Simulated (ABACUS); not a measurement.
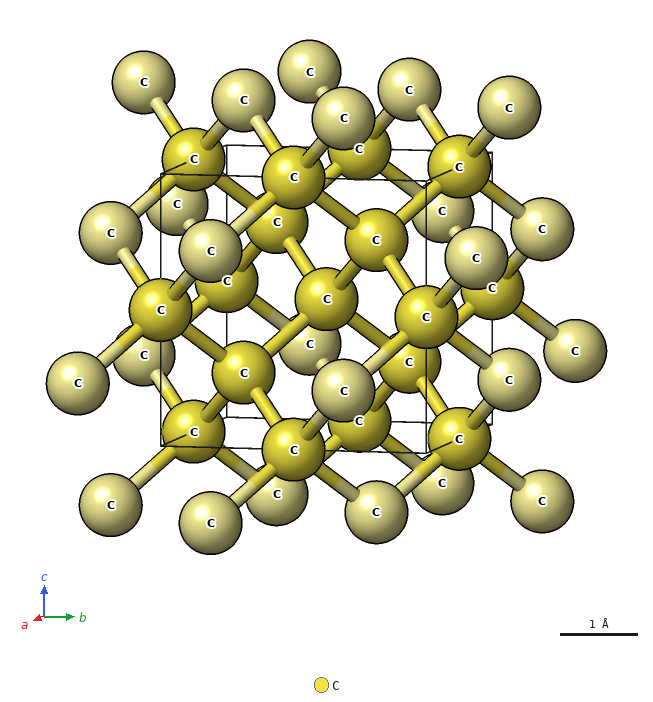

The structure (ball-and-stick view of the cell 4 times as large as that of the calculation, set on its symmetry axes, seen slightly off an axis; neighbours outside the cell are drawn fainter). Near neighbours in the crystal (not all of them lie inside the picture): C has 4 C at 1.54 Å.

# Electronic-structure run, with input and output: C

- system: C (Fd-3m, 2 atoms in the cell)
- method: Kohn-Sham DFT of a periodic cell, BP86, PseudoDojo NC SR 0.4.1 PBE standard, no spin polarisation (ABACUS 3.10.1)

The structure derives from an entry of the Crystallography Open Database.

## Log
```
ABACUS v3.10.1

               Atomic-orbital Based Ab-initio Computation at UStc

 ------------------------------------------------------------------------------------

 READING GENERAL INFORMATION
                           global_out_dir = OUT.C/
                           global_in_card = INPUT
                               pseudo_dir = ./
                              orbital_dir =
                                    DSIZE = 4
                                    GSIZE = 1

 READING UNITCELL INFORMATION
                                    ntype = 1
                  lattice constant (Bohr) = 6.74016
              lattice constant (Angstrom) = 3.56674

 READING ATOM TYPE 1
                               atom label = C
                      L=0, number of zeta = 1
                      L=1, number of zeta = 1
                      L=2, number of zeta = 1
             number of atom for this type = 2

                        TOTAL ATOM NUMBER = 2
DIRECT COORDINATES
    atom                   x                   y                   z     mag                  vx                  vy                  vz
taud_C1            0.2500000000        0.2500000000        0.2500000000  0.0000        0.0000000000        0.0000000000        0.0000000000
taud_C2            0.5000000000        0.5000000000        0.5000000000  0.0000        0.0000000000        0.0000000000        0.0000000000

                          Volume (Bohr^3) = 76.551
                             Volume (A^3) = 11.3437

 Lattice vectors: (Cartesian coordinate: in unit of a_0)
                 -0.5                  +0                +0.5
                   +0                +0.5                +0.5
                 -0.5                +0.5                  +0
 Reciprocal vectors: (Cartesian coordinate: in unit of 2 pi/a_0)
                   -1                  -1                  +1
                   +1                  +1                  +1
                   -1                  +1                  -1
 The esolver type has been set to : ksdft_pw

                PAO radial cut off (Bohr) = 10

 Read in pseudopotential file is C.upf
                     pseudopotential type = NC
          exchange-correlation functional = PBE
                 nonlocal core correction = 1
                        valence electrons = 4
                                     lmax = 1
                           number of zeta = 2
                     number of projectors = 4
                           L of projector = 0
                           L of projector = 0
                           L of projector = 1
                           L of projector = 1
 XC functional updated to : GGA_X_B88+GGA_C_P86
          exchange-correlation functional = GGA_X_B88+GGA_C_P86
     initial pseudo atomic orbital number = 8

 SETUP THE ELECTRONS NUMBER
             electron number of element C = 4
       total electron number of element C = 8
            AUTOSET number of electrons:  = 8
                           occupied bands = 4
                                   NBANDS = 14
                                   NLOCAL = 18

 SETUP THE PLANE WAVE BASIS
 energy cutoff for charge/potential (unit:Ry) = 328
            fft grid for charge/potential = [ 27, 27, 27 ]
                        fft grid division = [ 1, 1, 1 ]
        big fft grid for charge/potential = [ 27, 27, 27 ]
                                     nbxx = 19683
                                     nrxx = 19683

 SETUP PLANE WAVES FOR CHARGE/POTENTIAL
                    number of plane waves = 7727
                         number of sticks = 511

 PARALLEL PW FOR CHARGE/POTENTIAL
     PROC   COLUMNS(POT)             PW
        1            511           7727
 --------------- sum -------------------
        1            511           7727
                            number of |g| = 128
                                  max |g| = 376
                                  min |g| = 0

----------- Double Check Mixing Parameters Begin ------------
mixing_type: broyden
mixing_beta: 0.7
mixing_gg0: 1
mixing_gg0_min: 0.1
mixing_ndim: 8
----------- Double Check Mixing Parameters End ------------

 LATTICE VECTORS: (CARTESIAN COORDINATE: IN UNIT OF A0)
                 -0.5                  +0                +0.5
                   +0                +0.5                +0.5
                 -0.5                +0.5                  +0
                       right hand lattice = 1
                                   NORM_A = 0.707107
                                   NORM_B = 0.707107
                                   NORM_C = 0.707107
                           ALPHA (DEGREE) = 60
                           BETA  (DEGREE) = 60
                           GAMMA (DEGREE) = 60

 The lattice vectors have been changed (STRU_SIMPLE.cif)

(for optimal symmetric configuration:)
                             BRAVAIS TYPE = 3
                     BRAVAIS LATTICE NAME = 03. Cubic F (face-centered)
                                    ibrav = 3
                                    IBRAV = 3
                                  BRAVAIS = FACE CENTERED CUBIC
                       LATTICE CONSTANT A = 1
Original cell was already a primitive cell.
                        ROTATION MATRICES = 48
              PURE POINT GROUP OPERATIONS = 24
                   SPACE GROUP OPERATIONS = 48
                                       C2 = 3
                                       C3 = 8
                                       C4 = 0
                                       C6 = 0
                                       S1 = 6
                                       S3 = 0
                                       S4 = 6
                                       S6 = 0
                              POINT GROUP = T_d
               POINT GROUP IN SPACE GROUP = O_h

 SETUP K-POINTS
                                    nspin = 1
                   Input type of k points = Monkhorst-Pack(Gamma)
                                   nkstot = 1000
                       right hand lattice = 1
(for reciprocal lattice: )
                             BRAVAIS TYPE = 2
                     BRAVAIS LATTICE NAME = 02. Cubic I (body-centered)
                                    ibrav = 2
                       right hand lattice = 1
(for k-lattice: )
                             BRAVAIS TYPE = 2
                     BRAVAIS LATTICE NAME = 02. Cubic I (body-centered)
                                    ibrav = 2
                       right hand lattice = 1
                        ROTATION MATRICES = 48
                               nkstot_ibz = 47
K-POINTS REDUCTION ACCORDING TO SYMMETRY
     IBZ    DIRECT_X    DIRECT_Y    DIRECT_Z  WEIGHT  ibz2bz
       1  0.00000000  0.00000000  0.00000000  0.0010       0
       2  0.10000000  0.10000000  0.10000000  0.0080       1
       3  0.20000000  0.20000000  0.20000000  0.0080       2
       4  0.30000000  0.30000000  0.30000000  0.0080       3
       5  0.40000000  0.40000000  0.40000000  0.0080       4
       6  0.50000000  0.50000000  0.50000000  0.0040       5
       7  0.10000000  0.10000000  0.00000000  0.0060      11
       8  0.20000000  0.20000000  0.10000000  0.0240      12
       9  0.30000000  0.30000000  0.20000000  0.0240      13
      10  0.40000000  0.40000000  0.30000000  0.0240      14
      11  0.50000000  0.50000000  0.40000000  0.0240      15
      12  0.50000000  0.40000000  0.40000000  0.0240      16
      13  0.40000000  0.30000000  0.30000000  0.0240      17
      14  0.30000000  0.20000000  0.20000000  0.0240      18
      15  0.10000000  0.10000000  0.20000000  0.0120      19
      16  0.20000000  0.20000000  0.00000000  0.0060      22
      17  0.30000000  0.30000000  0.10000000  0.0240      23
      18  0.40000000  0.40000000  0.20000000  0.0240      24
      19  0.50000000  0.50000000  0.30000000  0.0240      25
      20 -0.40000000  0.40000000  0.40000000  0.0240      26
      21  0.50000000  0.30000000  0.30000000  0.0240      27
      22  0.40000000  0.20000000  0.20000000  0.0120      28
      23  0.30000000  0.30000000  0.00000000  0.0060      33
      24  0.40000000  0.40000000  0.10000000  0.0240      34
      25  0.50000000  0.50000000  0.20000000  0.0240      35
      26 -0.30000000  0.40000000  0.40000000  0.0240      36
      27 -0.40000000  0.30000000  0.30000000  0.0120      37
      28  0.40000000  0.40000000  0.00000000  0.0060      44
      29  0.50000000  0.50000000  0.10000000  0.0240      45
      30 -0.20000000  0.40000000  0.40000000  0.0120      46
[... 17 further k points ...]

                               nkstot now = 47
[... K-POINTS DIRECT COORDINATES: 47 rows ...]

           k-point number in this process = 12
       minimum distributed K point number = 11
[... stars of the k points ...]

[... K-POINTS CARTESIAN COORDINATES: 12 rows ...]

[... K-POINTS DIRECT COORDINATES: 12 rows ...]

 SETUP PLANE WAVES FOR WAVE FUNCTIONS
     energy cutoff for wavefunc (unit:Ry) = 82
              fft grid for wave functions = [ 27, 27, 27 ]
                    number of plane waves = 1243
                         number of sticks = 151

 PARALLEL PW FOR WAVE FUNCTIONS
     PROC   COLUMNS(POT)             PW
        1            151           1243
 --------------- sum -------------------
        1            151           1243

 SETUP NONLOCAL PSEUDOPOTENTIALS IN PLANE WAVE BASIS
 C non-local projectors:
 projector 1 L=0
 projector 2 L=0
 projector 3 L=1
 projector 4 L=1
      TOTAL NUMBER OF NONLOCAL PROJECTORS = 16

 Init Non-Local PseudoPotential table :
 Init Non-Local-Pseudopotential done.

                                     npwx = 964

 Make real space PAO into reciprocal space.
       max mesh points in Pseudopotential = 1001
     dq(describe PAO in reciprocal space) = 0.01
                                    max q = 1091

 number of pseudo atomic orbitals for C is 2
WARNING: norm of atomic wavefunction # 2 of atomic type C is 0.999989, renormalized

 -------------------------------------------
 SELF-CONSISTENT
 -------------------------------------------
                                 init_chg = atomic

 PW ALGORITHM --------------- ION=   1  ELEC=   1--------------------------------

 Density error is 0.122972764709
                          Error Threshold = 0.01
----------------------------------------------------------
     Energy           Rydberg                 eV
----------------------------------------------------------
 E_KohnSham     -24.1384989584       -328.4211270006
 E_Harris       -23.6911155380       -322.3341632934
 E_Fermi        1.1449175612         15.5774025730
----------------------------------------------------------

 PW ALGORITHM --------------- ION=   1  ELEC=   2--------------------------------

 Density error is 0.00510785085223
                          Error Threshold = 0.00153715955887
----------------------------------------------------------
     Energy           Rydberg                 eV
----------------------------------------------------------
 E_KohnSham     -24.1452592046       -328.5131048693
 E_Harris       -24.0431511163       -327.1238530574
 E_Fermi        1.1790135943         16.0413029026
----------------------------------------------------------

 PW ALGORITHM --------------- ION=   1  ELEC=   3--------------------------------

 Density error is 8.82692747575e-05
                          Error Threshold = 6.38481356528e-05
----------------------------------------------------------
     Energy           Rydberg                 eV
----------------------------------------------------------
 E_KohnSham     -24.1457688461       -328.5200388977
 E_Harris       -24.1431893570       -328.4849431480
 E_Fermi        1.1889320246         16.1762500689
----------------------------------------------------------

 PW ALGORITHM --------------- ION=   1  ELEC=   4--------------------------------

 Density error is 8.78613624137e-07
                          Error Threshold = 1.10336593447e-06
----------------------------------------------------------
     Energy           Rydberg                 eV
----------------------------------------------------------
 E_KohnSham     -24.1457749286       -328.5201216550
 E_Harris       -24.1450107433       -328.5097243803
 E_Fermi        1.1896732305         16.1863346928
----------------------------------------------------------

 PW ALGORITHM --------------- ION=   1  ELEC=   5--------------------------------

 Density error is 5.17619940867e-08
                          Error Threshold = 1.09826703017e-08
----------------------------------------------------------
     Energy           Rydberg                 eV
----------------------------------------------------------
 E_KohnSham     -24.1457750993       -328.5201239773
 E_Harris       -24.1458516587       -328.5211656215
 E_Fermi        1.1897173595         16.1869350989
----------------------------------------------------------

 PW ALGORITHM --------------- ION=   1  ELEC=   6--------------------------------

 Density error is 8.36998779784e-10
                          Error Threshold = 6.47024926084e-10
----------------------------------------------------------
     Energy           Rydberg                 eV
----------------------------------------------------------
 E_KohnSham     -24.1457751033       -328.5201240313
 E_KS(sigma->0) -24.1457751033       -328.5201240313
 E_Harris       -24.1457932307       -328.5203706676
 E_band         2.5538043239         34.7462903827
 E_one_elec     8.2400558996         112.1117120729
 E_Hartree      1.9453163753         26.4673871173
 E_xc           -8.7564588751        -119.1377350036
 E_Ewald        -25.5746885031       -347.9614882179
 E_entropy(-TS) -0.0000000000        -0.0000000000
 E_descf        0.0000000000         0.0000000000
 E_exx          0.0000000000         0.0000000000
 E_Fermi        1.1897230406         16.1870123937
----------------------------------------------------------

 charge density convergence is achieved
 final etot is -328.52012403 eV
 EFERMI = 16.187012394 eV

 STATE ENERGY(eV) AND OCCUPATIONS    NSPIN == 1
 1/12 kpoint (Cartesian) = 0.0000 0.0000 0.0000 (941 pws)
       1       -8.14247     0.00200000
       2        13.3018     0.00200000
       3        13.3018     0.00200000
       4        13.3018     0.00200000
       5        18.9548    1.82024e-27
       6        18.9548    1.82024e-27
       7        18.9548    1.82024e-27
       8        26.6335        0.00000
       9        32.6559        0.00000
      10        40.2429        0.00000
      11        40.2429        0.00000
      12        41.0012        0.00000
      13        41.0012        0.00000
      14        41.0012        0.00000

 2/12 kpoint (Cartesian) = -0.10000 0.10000 0.10000 (944 pws)
       1       -7.86618      0.0160000
       2        11.6358      0.0160000
       3        12.8574      0.0160000
       4        12.8574      0.0160000
       5        19.5382    1.24666e-31
       6        19.5382    1.24666e-31
       7        19.8930    1.03283e-34
       8        26.8691        0.00000
       9        33.0965        0.00000
      10        37.6066        0.00000
      11        37.6066        0.00000
      12        40.0654        0.00000
      13        44.7614        0.00000
      14        44.7614        0.00000

 3/12 kpoint (Cartesian) = -0.20000 0.20000 0.20000 (947 pws)
       1       -7.04233      0.0160000
       2        8.43806      0.0160000
       3        11.9819      0.0160000
       4        11.9819      0.0160000
       5        20.6683    1.90546e-41
       6        20.6683    1.90546e-41
       7        21.1020    3.26000e-45
       8        27.5270        0.00000
       9        33.8581        0.00000
      10        36.0774        0.00000
      11        36.0774        0.00000
      12        39.0286        0.00000
      13        49.7793        0.00000
      14        49.7793        0.00000

 4/12 kpoint (Cartesian) = -0.30000 0.30000 0.30000 (956 pws)
       1       -5.69079      0.0160000
       2        5.04348      0.0160000
       3        11.1893      0.0160000
       4        11.1893      0.0160000
       5        21.5006    1.12461e-48
       6        21.5006    1.12461e-48
       7        21.7969    3.00084e-51
       8        28.3406        0.00000
       9        34.1950        0.00000
      10        36.3170        0.00000
      11        36.3170        0.00000
      12        38.7464        0.00000
      13        53.9450        0.00000
      14        53.9450        0.00000

 5/12 kpoint (Cartesian) = -0.40000 0.40000 0.40000 (951 pws)
       1       -3.88375      0.0160000
       2        1.91565      0.0160000
       3        10.6754      0.0160000
       4        10.6754      0.0160000
       5        21.8052    2.54426e-51
       6        21.8052    2.54426e-51
       7        22.1222    4.48799e-54
       8        28.8884        0.00000
       9        34.6737        0.00000
      10        38.0383        0.00000
      11        38.0383        0.00000
      12        38.1527        0.00000
      13        49.8831        0.00000
      14        49.8831        0.00000

 6/12 kpoint (Cartesian) = -0.50000 0.50000 0.50000 (960 pws)
       1       -2.37843     0.00800000
       2     -0.0431628     0.00800000
       3        10.4998     0.00800000
       4        10.4998     0.00800000
       5        21.8492    5.27419e-52
       6        21.8492    5.27419e-52
       7        22.2179    3.30506e-55
       8        29.0407        0.00000
       9        35.2211        0.00000
      10        37.5032        0.00000
      11        39.3974        0.00000
      12        39.3974        0.00000
      13        47.7014        0.00000
      14        47.7014        0.00000

[... levels at 6 further k points ...]

------------------------------------------------------------------------------------------
 TOTAL-FORCE (eV/Angstrom)
------------------------------------------------------------------------------------------
                        C1         0.0000000000         0.0000000000         0.0000000000
                        C2         0.0000000000         0.0000000000         0.0000000000
------------------------------------------------------------------------------------------

----------------------------------------------------------------
 TOTAL-STRESS (KBAR)
----------------------------------------------------------------
        53.4046842583         0.0000000000         0.0000000000
         0.0000000000        53.4046842583         0.0000000000
         0.0000000000         0.0000000000        53.4046842583
----------------------------------------------------------------
 TOTAL-PRESSURE: 53.404684 KBAR

 --------------------------------------------
 !FINAL_ETOT_IS -328.5201240313292601 eV
 --------------------------------------------
```

This output came from the following input.

## Input
```
INPUT_PARAMETERS
suffix              C
calculation         scf
basis_type          pw
pseudo_dir          ./
latname             fcc
symmetry            1
dft_functional      GGA_X_B88+GGA_C_P86
ecutwfc             82
pseudo_rcut         10
nspin               1
nbands              14
ks_solver           dav
smearing_method     fd
smearing_sigma      0.00367493
scf_thr             1e-08
scf_nmax            100
mixing_type         broyden
mixing_beta         0.7
cal_force           1
cal_stress          1
out_chg             1
kpar                4
```

## File STRU
```
ATOMIC_SPECIES
C 12.0110 C.upf

LATTICE_CONSTANT
6.7401617577

ATOMIC_POSITIONS
Direct

C
0.0
2
0.2500000000 0.2500000000 0.2500000000 1 1 1
0.5000000000 0.5000000000 0.5000000000 1 1 1
```

## File KPT
```
K_POINTS
0
Gamma
10 10 10 0 0 0
```

Command:
```bash
OMP_NUM_THREADS=1 mpirun -np 4 abacus > log
```

## Key numbers

```json
{"quantity": "outcome", "value": "converged"}
{"quantity": "space group (tolerance 0.01 Å)", "value": "Fd-3m (227)"}
{"quantity": "electrons treated", "value": "8"}
{"quantity": "free energy", "value": "−328.5201 eV"}
{"quantity": "Fermi energy of the self-consistent step", "value": "16.187 eV"}
{"quantity": "gap on the k-point mesh", "value": "4.28 eV"}
{"quantity": "pressure", "value": "5.34 GPa"}
{"quantity": "largest force (length of the vector)", "value": "under 0.001 eV/Å"}
{"quantity": "hardware", "value": "4 threads of Intel Xeon (Sapphire Rapids), 16 GiB of memory available, shared host"}
{"quantity": "wall time", "value": "2 s (CPU time 7.4 s)"}
{"quantity": "peak memory", "value": "0.2 GiB"}
```

The cell is under a pressure of 5.3 GPa at this level, so it is not at its volume of zero pressure.
